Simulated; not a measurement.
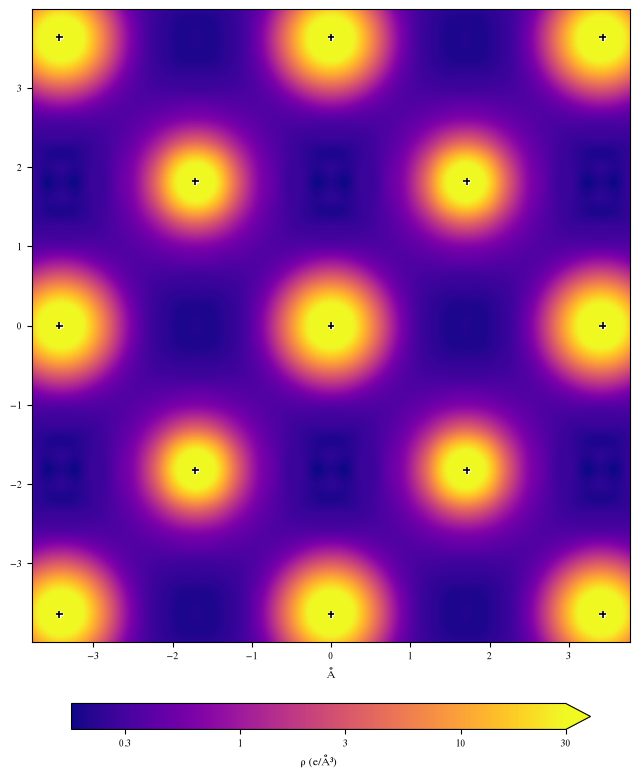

The valence charge density (pseudo) on a plane through atoms (crosses mark nuclei in the plane).

Method: DFT r2SCAN, scalar-relativistic, plane waves, PAW.

Candidates:
A. Ti, a = 4.57 Å, b = 4.57 Å, c = 2.82 Å, α = 90.00°, β = 90.00°, γ = 120.00°. Space group P6/mmm; a cell that goes back to a database of computed crystals (as listed there, or changed since), not necessarily the ambient phase; computed without spin polarisation.
B. Al₃Cu, a = 3.89 Å, b = 3.89 Å, c = 3.89 Å, α = 90.00°, β = 90.00°, γ = 90.00°. Space group Pm-3m; a cell that goes back to a database of computed crystals (as listed there, or changed since), not necessarily the ambient phase; computed without spin polarisation.
C. Ni₃Ge, a = 3.43 Å, b = 3.43 Å, c = 3.64 Å, α = 90.00°, β = 90.00°, γ = 90.00°. Space group P4/mmm; a structure from a database of computed crystals, not necessarily the ambient phase; changed on purpose from its base cell (biaxial strain in the a-b plane, c and atoms relaxed: -3.0 %); computed pressure about 7 GPa in this cell; computed without spin polarisation.

> Which candidate gave the map?

Candidate C: Ni₃Ge on the (010) plane of the conventional cell, which holds Ni and Ge. Ni–Ge (2.50 Å): the density is about 0.36 e/Å³ at the midpoint.

Wall-clock times: r2SCAN cell relaxation (2 runs, 3 to 4 atoms), 38 s to 3.7 min each on one thread of Intel Xeon 6975P-C (Granite Rapids); r2SCAN single point (4 atoms), 2.2 min on one thread of AMD EPYC 7571. Each time covers all that its run computed. The hosts were shared, and the program was a development build.
